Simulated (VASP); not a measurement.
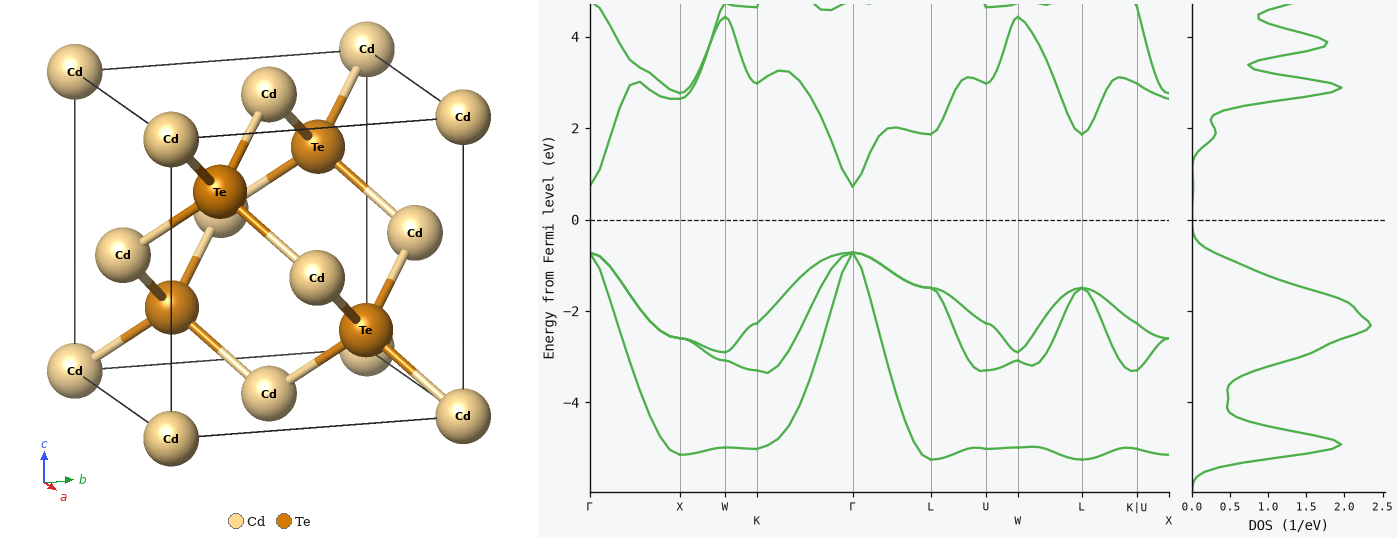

Band structure and density of states, beside the structure. Energies are counted from the Fermi level, put mid-gap where there is a gap. The DOS curve is built from the levels of the k mesh with Gaussians 0.55 eV wide, which also blur the band edges; ripples of that width can come from the mesh.

System: zincblende CdTe, space group F-43m, 2 atoms in the primitive cell.

```xyz
2
Lattice="0.0000 3.2802 3.2802 3.2802 0.0000 3.2802 3.2802 3.2802 0.0000" Properties=species:S:1:pos:R:3 pbc="T T T"
Cd    0.0000    0.0000    0.0000
Te    4.9203    4.9203    4.9203
```

Computed with VASP 6.6.1: HSE06, VASP PAW PBE potentials, release 64 (Cd, Te), no spin polarisation, no spin-orbit coupling, 6×6×6 k mesh, 450 eV cutoff.

Q: Read off the fundamental gap and say whether it is direct.

A: A semiconductor. The gap along this path is 1.44 eV and direct: both edges lie at Γ.

The PAW data sets were made with another functional. Spin-orbit coupling is left out, which matters for Te. The cell was derived from a database entry in an earlier step, so it needn't be the measured one.

Cost: the HSE06 band structure behind this (2 atoms in its input) needed 47 min on 2 MPI ranks of Intel Xeon Platinum 8488C (Sapphire Rapids). Command: `mpirun -np 2 vasp_std > vasp.out`. The host was shared with other jobs, which can slow a run.
